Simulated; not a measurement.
**BiTe2: single-point calculation**

BiTe2 (slab, 6 atoms in the cell), computed with DFT PBE, scalar-relativistic, plane waves, PAW, no spin polarisation.

The structure derives from an entry of the Crystallography Open Database. It belongs to a series of runs on one base structure; here: (0 0 1) slab cut from the bulk. Figures and captions count atoms from 1; the log counts them from 0 in places.

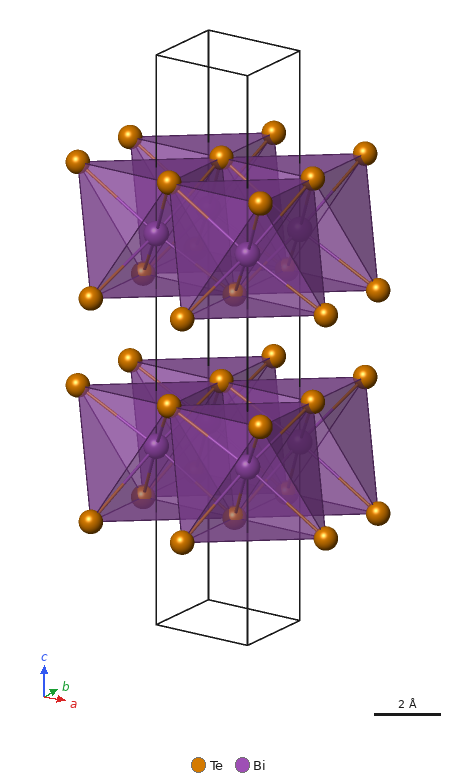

The structure (polyhedral view of the cell of the calculation, with the vacuum cut short, seen slightly off an axis; polyhedra are completed across the faces of the cell). An atom can appear more than once, as a periodic image.

## Input
```yaml
crystal:
  lattice:
    - [4.4465494044, 0.0, 0.0]
    - [-2.2232747022, 3.8508247434, 0.0]
    - [0.0, 0.0, 25.7228911982]
  atoms:
    - { symbol: Te, position: [0.6666666667, 0.3333333333, 0.2915690908] }
    - { symbol: Bi, position: [0.0, 0.0, 0.3714493614] }
    - { symbol: Te, position: [0.3333333333, 0.6666666667, 0.438262779] }
    - { symbol: Te, position: [0.6666666667, 0.3333333333, 0.561737221] }
    - { symbol: Bi, position: [0.0, 0.0, 0.6285506386] }
    - { symbol: Te, position: [0.3333333333, 0.6666666667, 0.7084309092] }
basis:
  ecutwfc: 420
kpoints:
  mp_grid: { grid: [9, 9, 1] }
hamiltonian:
  xc: pbe
scf:
  occupations: { method: gaussian, width: 0.05 }
output:
  forces: true
  stress: true
  eigenvalues: true
  write_density: true
  write_potential: true
  elf: true
  volumetric_format: npy
efield:
  axis: 3
  dipole_correction: true
  ramp_width: 0.04
```

Command:
```bash
dft run input.yaml --threads 1 --pin off --max-ram 2560MiB --backend cpu --events-out ev --progress --plain --runs-dir out
```

## The program's output
```
Engine: dft, x86_64-unknown-linux-gnu
Pseudopotentials: kind: paw
Pseudopotential: Te, paw, valence charge 16, recommended cutoff 420 eV (normal), Te.paw
Pseudopotential: Bi, paw, valence charge 15, recommended cutoff 420 eV (normal), Bi.paw
Functional definition: PBE
  parameter kappa = 0.804
  parameter beta = 0.06672455060314922
  exchange = pbe_x(kappa = kappa, mu = beta*pi^2/3)
  correlation = pbe_c(beta = beta)
Crystal: 6 atoms, lattice volume = 440.450 Å³
Basis set: ecut = 420 eV, 8695 PW (Γ), exchange–correlation on 60×60×360 points (8 copies of the dense FFT grid, shifted against one another)
Bands: 57, of which v1, the nominal top of the filled ones, is band 47 counted from 1 (46 counted from 0)
Symmetry: 6 space group operations
k-points: 12 of 81 (time reversal used)
Non-local potential: Te, projectors of the file, l = 0: 2, l = 1: 2, l = 2: 2, l = 3: 2
Non-local potential: Bi, projectors of the file, l = 0: 2, l = 1: 2, l = 2: 2, l = 3: 2
PAW form: soft (Blöchl's): semilocal exchange-correlation on the pseudo side does not see the compensation charge
PAW one-centre angular grid: Te, 590 points (default); XC on 64 Gauss nodes
PAW one-centre angular grid: Bi, 590 points (default); XC on 64 Gauss nodes
Initial density: superposition of atomic densities (neutral atoms: chi_scale 0, normalization atom), corrected by the library's trained network
Initial wavefunctions: pseudopotential atomic-orbital guess
Functional: x = pbe(κ = 0.804, μ = 0.2195149727645171), c = pbe(β = 0.06672455060314922)
SCF iter   1: F=—  HF=-52712.611987 eV  |F-HF|=—  |Δ(HF+E_count)|=         —  Δρ=2.11e-3  dr2=4.32e-1  ethr=1.77e-3  p=0.000 e·Å  D=2.93e-14 V/Å  ΔV_dip=-0.00 eV  dr2_dipole=8.83e-9  V_vac-E_F(+/−)=5.44/5.44 eV  ⟨swp⟩=8.7  Hψ=3001  notcnv=0  defer=13
efield: sawtooth ramp at fractional position 0.9800 (placed from the atoms, in the widest stretch of the axis that holds none; the zero of the levels goes with the place), width 0.0400; the density the first Hamiltonian is built on has a dipole p = 0.000 e·Å; the dipole correction subtracts the counter field D = 2.93e-14 V/Å, which shifts the + side's vacuum level by -0.00 eV against the − side's; the planar-averaged density in the ramp window peaks in size at 5.8e-6 e/Å³
preconditioner: auto → LDOS  [metal: Δε(μ)=0.027 eV  Ē_g=7.994 eV  σ=0.050 eV  W_gap=0.30  n_scr=82 (ndim 8)  ℏωp=10.3 eV  f_vac=0.460  D(μ)=11.44/eV (n_scr^D=82)  β→1.0]
SCF iter   2: F=—  HF=-52712.599994 eV  |F-HF|=—  |Δ(HF+E_count)|=   1.20e-2  Δρ=1.36e-3  dr2=1.03e-1  ethr=4.60e-4  p=0.000 e·Å  D=1.66e-6 V/Å  ΔV_dip=-0.00 eV  dr2_dipole=1.22e-7  V_vac-E_F(+/−)=5.69/5.69 eV  ⟨swp⟩=2.1  Hψ=873  notcnv=0  defer=30
SCF iter   3: F=—  HF=-52712.596361 eV  |F-HF|=—  |Δ(HF+E_count)|=   3.63e-3  Δρ=1.02e-3  dr2=3.77e-2  ethr=1.10e-4  p=0.000 e·Å  D=8.89e-6 V/Å  ΔV_dip=-0.00 eV  dr2_dipole=4.75e-7  V_vac-E_F(+/−)=5.75/5.75 eV  ⟨swp⟩=2.0  Hψ=734  notcnv=0  defer=30
SCF iter   4: F=—  HF=-52712.593309 eV  |F-HF|=—  |Δ(HF+E_count)|=   3.05e-3  Δρ=2.69e-4  dr2=1.91e-3  ethr=4.01e-5  p=0.000 e·Å  D=7.18e-6 V/Å  ΔV_dip=-0.00 eV  dr2_dipole=8.97e-8  V_vac-E_F(+/−)=5.80/5.80 eV  ⟨swp⟩=1.4  Hψ=665  notcnv=0  defer=30
SCF iter   5: F=—  HF=-52712.593234 eV  |F-HF|=—  |Δ(HF+E_count)|=   7.51e-5  Δρ=1.34e-4  dr2=1.73e-4  ethr=2.03e-6  p=0.000 e·Å  D=1.96e-6 V/Å  ΔV_dip=-0.00 eV  dr2_dipole=4.63e-11  V_vac-E_F(+/−)=5.78/5.78 eV  ⟨swp⟩=2.5  Hψ=1044  notcnv=0  defer=30
SCF iter   6: F=—  HF=-52712.593215 eV  |F-HF|=—  |Δ(HF+E_count)|=   1.94e-5  Δρ=3.77e-5  dr2=1.29e-5  ethr=1.84e-7  p=0.000 e·Å  D=9.80e-7 V/Å  ΔV_dip=-0.00 eV  dr2_dipole=3.81e-9  V_vac-E_F(+/−)=5.78/5.78 eV  ⟨swp⟩=2.3  Hψ=1139  notcnv=0  defer=30
SCF iter   7: F=—  HF=-52712.593362 eV  |F-HF|=—  |Δ(HF+E_count)|=   1.47e-4  Δρ=1.67e-5  dr2=2.46e-6  ethr=1.38e-8  p=0.000 e·Å  D=3.81e-7 V/Å  ΔV_dip=-0.00 eV  dr2_dipole=1.63e-9  V_vac-E_F(+/−)=5.77/5.77 eV  ⟨swp⟩=2.0  Hψ=1103  notcnv=0  defer=30
SCF iter   8: F=—  HF=-52712.593361 eV  |F-HF|=—  |Δ(HF+E_count)|=   1.12e-7  Δρ=7.31e-6  dr2=5.05e-7  ethr=2.61e-9  p=0.000 e·Å  D=1.83e-7 V/Å  ΔV_dip=-0.00 eV  dr2_dipole=4.33e-10  V_vac-E_F(+/−)=5.77/5.77 eV  ⟨swp⟩=2.0  Hψ=1095  notcnv=0  defer=30
SCF iter   9: F=-52712.593361 eV  HF=-52712.593361 eV  |F-HF|=1.36e-8  |Δ(HF+E_count)|=   1.66e-8  Δρ=1.77e-6  dr2=1.92e-8  ethr=1.06e-10  p=0.000 e·Å  D=7.79e-8 V/Å  ΔV_dip=-0.00 eV  dr2_dipole=1.47e-10  V_vac-E_F(+/−)=5.77/5.77 eV  ⟨swp⟩=18.2  Hψ=6183  notcnv=0
SCF 1 converged in 9 iterations: F = -52712.593361 eV  dr2 = 1.92e-8
  greatest PAW one-centre occupation: 0.998 electrons in one spin orbital (limit 2), on the Te atom at site 3 (counted from 0), in its partial waves of l = 2
```

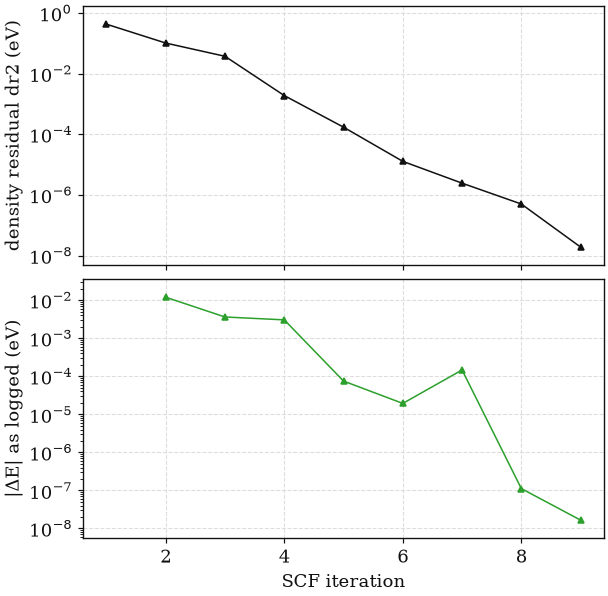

Convergence of the self-consistent field: density residual dr2 and size of the energy change against the SCF iteration. The residual falls at every step.

```
WARN: The output density's exchange-correlation potential varies sharply where the density is thin. Do not read a vacuum level from v_tot or v_xc, or from such a field of the output density. On a cell that repeats whose density bears no net charge and no dipole along the vacuum's axis use v_es (v_loc + v_h of the components); under efield.dipole_correction with no amplitude use v_es + v_field, which holds any external_charges[].barrier, or the levels of the report's work_function block, which leave it out; under a non-zero efield.amplitude the vacuum is tilted and has no level; on a cell that repeats and bears such a dipole with no correction it is tilted too, and efield.dipole_correction with no amplitude gives each side of its ramp a level where efield: is served; in a cell that repeats whose density bears a net charge (total_charge, or a fill off its count) it is curved and has none; of a slab under crystal.periodic whose density bears no net charge use v_es, which has a level on each side, short of where the two are joined; of another it falls or rises all the way out and has none; of a slab beside external_charges read slab_vacuum_level instead, which it has where they leave it neutral. The grid or the basis barely resolves most such structure, and the values can differ between equally converged runs; as a rule a tighter scf.convergence.dr2_threshold does not remove it. Where the density itself ripples (under the LDA too) a higher basis.ecutwfc lessens it. The files hold the spikes' plane waves up to the density's cutoff. Files: v_tot_of_output_density and the like, and their columns of v_z.tsv (output.write_potential); v_xc_of_output_density and the like, and their columns of v_comp_z.tsv (output.write_potential_components). Measured: with its Gaussian average of σ = 0.25 Å subtracted twice, the exchange-correlation potential is over 0.1 eV at 3 of the grid points where the equally averaged density (valence and model cores) is under 1e-3 e/Å³, and 0.301 eV at the most among them, at an averaged density of 5.3e-9 e/Å³. See output.write_potential in the manual, Limitations
SCF converged after 9 iterations
Free energy (F): -52712.593361 eV
Harris-Foulkes:  -52712.593361 eV  (|F-HF|=1.36e-8)
Internal energy: -52712.579516 eV  (E = F + TS)
E sigma→0 (E₀):  -52712.586439 eV
Entropy (-TS):   -0.013845 eV (-2.308 meV/atom)
Fermi energy:    0.809302 eV
Dipole field:    D = -0.000011 V/Å  (p = -0.000027 e·Å, saw-weighted, corrected)
Work function:   Φ+ = 5.7741 eV   Φ− = 5.7738 eV
Levels:          The Fermi level and band energies are counted from a zero that moves with the ramp; work functions are not
--- Per-component energies (eV) ---
  E_band       = -1970.537160
  E_kinetic    = 1316.777101
  E_local      = -57121.600694  (includes V_loc(G=0)·N_el)
  E_nonlocal   = -118.750311
  E_hartree    = 28371.776535
  E_xc         = -794.794624
  E_vxc        = -697.909924  (∫ρ·V_xc dr)
  E_paw        = -39975.519571  (= ΣΔE_a)
  E_vpaw       = -2092.599120  (= ΣTr[D̂ρ^β])
  E_aug_tail   = -0.001608  (compensation charges beyond the density's cutoff)
  E_efield     = 0.000000  (sawtooth field / dipole correction)
  E_vefield    = 0.000000  (∫n·V_field dr)
  E_ewald      = 15609.533656
  E_smearing   = -0.013845  (= −TS)
  E_closure    = -0.000000  (closes the sum)
  Σ components = -52712.593361   (vs F -52712.593361, Δ=0.00e0)
--- Forces (eV/Å), atoms counted from 1 ---
  atom   1  Te     0.00000000     0.00000000     0.45058885
  atom   2  Bi    -0.00000000     0.00000000    -0.88631775
  atom   3  Te     0.00000000    -0.00000000     0.62068796
  atom   4  Te    -0.00000000     0.00000000    -0.62068080
  atom   5  Bi     0.00000000    -0.00000000     0.88630548
  atom   6  Te    -0.00000000    -0.00000000    -0.45058591
  max |Σ_I F_I| component: 2.17e-6 eV/Å
--- Stress (GPa, compression-positive) ---
       -1.394360       0.000000      -0.000000
        0.000000      -1.394360      -0.000000
       -0.000000       0.000000      -0.342555
  P = ⅓ Tr σ = -1.0438 GPa (-10.438 kbar)
--- Band table (eV; the first three rows and the last of 12) ---
  k-point 0: bands = ["-35.3618", "-35.3618", "-35.3607", "-35.3607", "-35.3603", "-35.3603", "-35.3560", "-35.3560", "-35.3557", "-35.3557", "-35.0265", "-35.0265", "-35.0264", "-35.0264", "-34.9845", "-34.9845", "-34.9845", "-34.9845", "-34.9697", "-34.9697", "-21.8116", "-21.8116", "-21.8116", "-21.8116", "-21.8020", "-21.8020", "-21.7992", "-21.7992", "-21.7992", "-21.7992", "-11.4539", "-11.3629", "-9.3563", "-9.2039", "-7.2931", "-7.0124", "-0.9222", "-0.2709", "-0.2709", "-0.1889", "-0.1725", "-0.1725", "0.0360", "0.8460", "0.8460", "0.9083", "0.9083", "0.9760", "2.3464", "2.4653", "2.8626", "2.8626", "3.0542", "3.0542", "5.9771", "6.1179", "6.8169"]
  k-point 1: bands = ["-35.3618", "-35.3618", "-35.3608", "-35.3606", "-35.3603", "-35.3603", "-35.3559", "-35.3558", "-35.3556", "-35.3556", "-35.0264", "-35.0264", "-35.0263", "-35.0263", "-34.9846", "-34.9846", "-34.9845", "-34.9845", "-34.9696", "-34.9696", "-21.8122", "-21.8122", "-21.8104", "-21.8104", "-21.8013", "-21.8013", "-21.8000", "-21.8000", "-21.7993", "-21.7993", "-11.3558", "-11.2661", "-9.3048", "-9.1577", "-7.3780", "-7.1342", "-1.2835", "-0.9071", "-0.6838", "-0.5043", "-0.3760", "-0.0887", "0.2260", "0.4155", "0.8413", "0.8421", "0.9227", "1.0771", "2.6356", "2.8387", "3.0320", "3.0921", "3.2342", "3.2946", "6.1377", "6.2398", "6.7406"]
  k-point 2: bands = ["-35.3619", "-35.3618", "-35.3609", "-35.3604", "-35.3603", "-35.3602", "-35.3559", "-35.3556", "-35.3556", "-35.3553", "-35.0264", "-35.0264", "-35.0261", "-35.0261", "-34.9846", "-34.9846", "-34.9846", "-34.9846", "-34.9695", "-34.9695", "-21.8141", "-21.8141", "-21.8073", "-21.8073", "-21.8020", "-21.8019", "-21.7994", "-21.7994", "-21.7991", "-21.7990", "-11.0695", "-10.9843", "-9.1735", "-9.0435", "-7.6470", "-7.4890", "-2.0743", "-1.6431", "-1.0457", "-0.9309", "-0.7804", "-0.6612", "-0.2059", "0.4633", "0.5994", "0.7449", "0.8702", "0.9370", "2.7559", "3.1692", "3.3705", "3.6250", "3.7508", "4.1189", "6.0699", "6.2955", "6.5473"]
  k-point 11: bands = ["-35.3621", "-35.3614", "-35.3614", "-35.3604", "-35.3599", "-35.3599", "-35.3554", "-35.3553", "-35.3552", "-35.3552", "-35.0260", "-35.0259", "-35.0259", "-35.0259", "-34.9847", "-34.9847", "-34.9847", "-34.9847", "-34.9692", "-34.9692", "-21.8130", "-21.8130", "-21.8085", "-21.8085", "-21.8010", "-21.8010", "-21.8007", "-21.8007", "-21.7952", "-21.7952", "-9.4850", "-9.4789", "-9.3094", "-9.3094", "-8.7211", "-8.7211", "-2.6147", "-2.6147", "-2.2070", "-2.0211", "-2.0211", "-1.9789", "-0.1774", "-0.1774", "0.3473", "0.3673", "0.3673", "0.7671", "3.5855", "3.5855", "4.1445", "4.3827", "4.3827", "4.6237", "6.8522", "7.5590", "7.5591"]
```

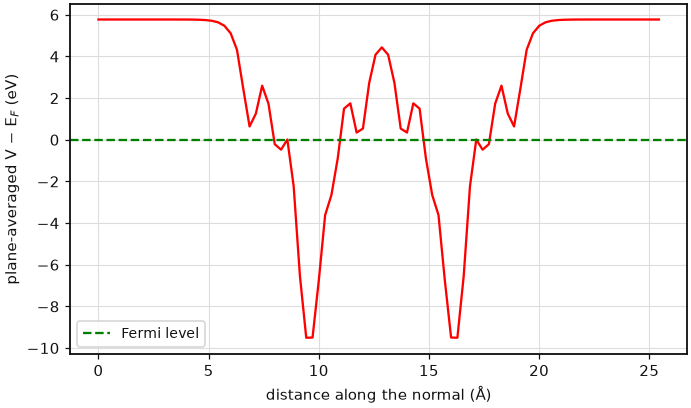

Plane average of the electrostatic potential energy of an electron across the cell, from the Fermi level. The vacuum level lies 5.77 eV above the Fermi level.

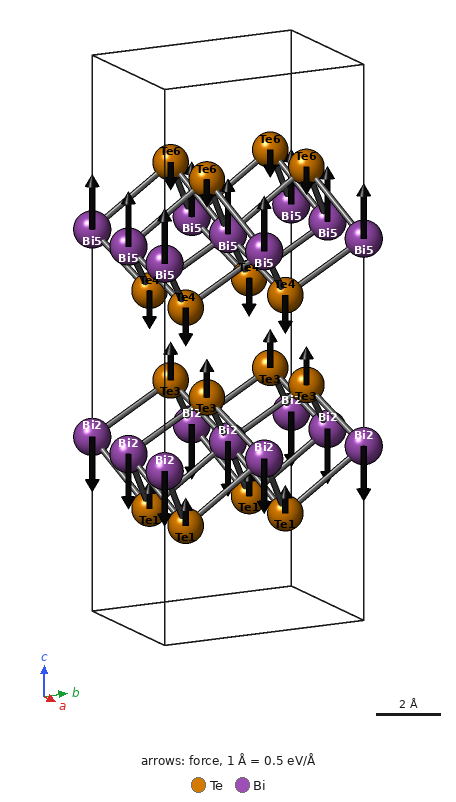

Forces on the atoms as black arrows (ball-and-stick view of the 2 × 2 repeat of the cell, with the vacuum cut short, seen slightly off an axis; atoms are numbered from 1 in the order of the input). The largest act on Bi2, Bi5 (0.89 eV/Å); Te3, Te4 (0.62 eV/Å); Te1, Te6 (0.45 eV/Å). The geometry is not a stationary point of this energy.

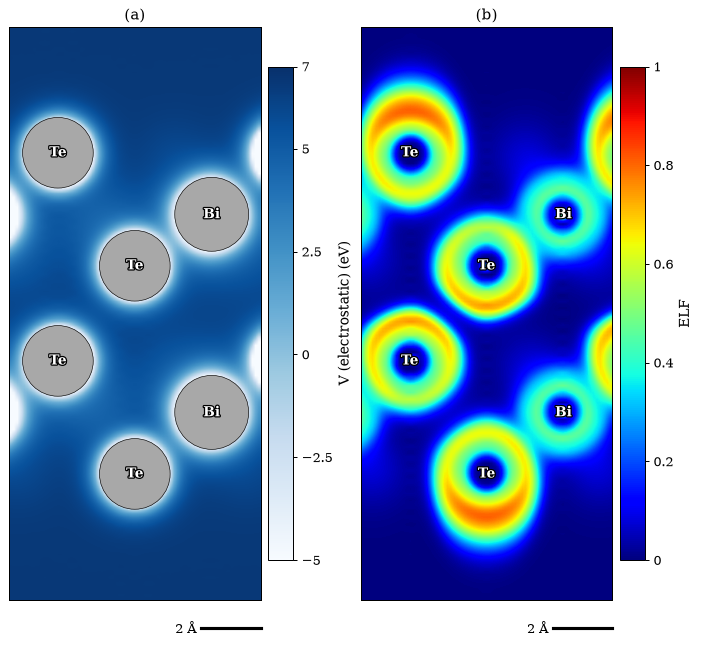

(a) electrostatic potential energy of an electron; (b) ELF on the (110) plane of the calculation cell, a cut from vacuum to vacuum. Grey discs, where drawn, cover atomic cores. Bi–Te (3.09 Å): the ELF peaks at about 0.65 in the valence shell of Te, 1.3 Å from its nucleus, and drops to about 0.35 between the two atoms. Bi–Te (3.29 Å): the ELF peaks at about 0.65 in the valence shell of Te, 1.3 Å from its nucleus, and drops to about 0.35 between the two atoms. The strong features right at Bi lie inside the PAW spheres (semicore, d or f shells) and say nothing about bonding. The fields are those of the smooth PAW valence density.

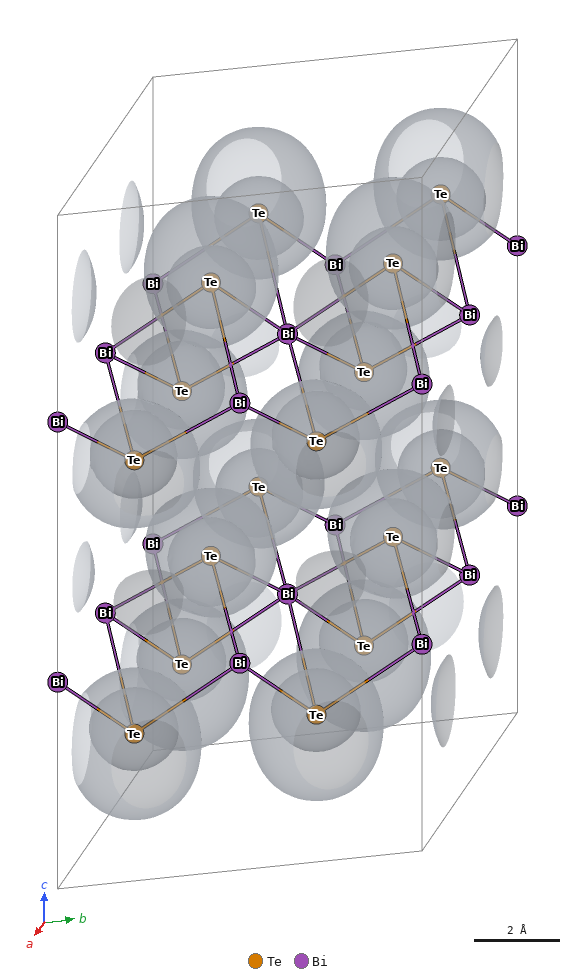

Isosurface of the electron localisation function at 0.55 (grey), seen at an oblique angle. Only the valence region is drawn (cores and ρ < 0.01 e/Å³ removed). Sticks mark near contacts. Values along some short contacts: Bi–Te (3.09 Å): the ELF peaks at about 0.65 in the valence shell of Te, 1.3 Å from its nucleus, and drops to about 0.35 between the two atoms. Bi–Te (3.29 Å): the ELF peaks at about 0.65 in the valence shell of Te, 1.3 Å from its nucleus, and drops to about 0.35 between the two atoms.

## Results in brief

```json
{"quantity": "outcome", "value": "converged"}
{"quantity": "electrons treated", "value": "94"}
{"quantity": "free energy", "value": "−52712.5934 eV"}
{"quantity": "work function, top face", "value": "5.77 eV"}
{"quantity": "work function, bottom face", "value": "5.77 eV"}
{"quantity": "Fermi energy", "value": "0.809 eV"}
{"quantity": "gap on the k-point mesh", "value": "none (metallic)"}
{"quantity": "work function (upper face)", "value": "5.77 eV"}
{"quantity": "largest force (length of the vector)", "value": "0.886 eV/Å"}
{"quantity": "hardware", "value": "1 thread of Intel Xeon @ 2.70GHz, 189 GiB of memory available, shared host"}
{"quantity": "wall time", "value": "50 s"}
{"quantity": "peak memory", "value": "0.67 GiB"}
```

The program warns: the exchange-correlation potential is rough where the density is thin. Spin–orbit coupling is left out, which matters for Bi.
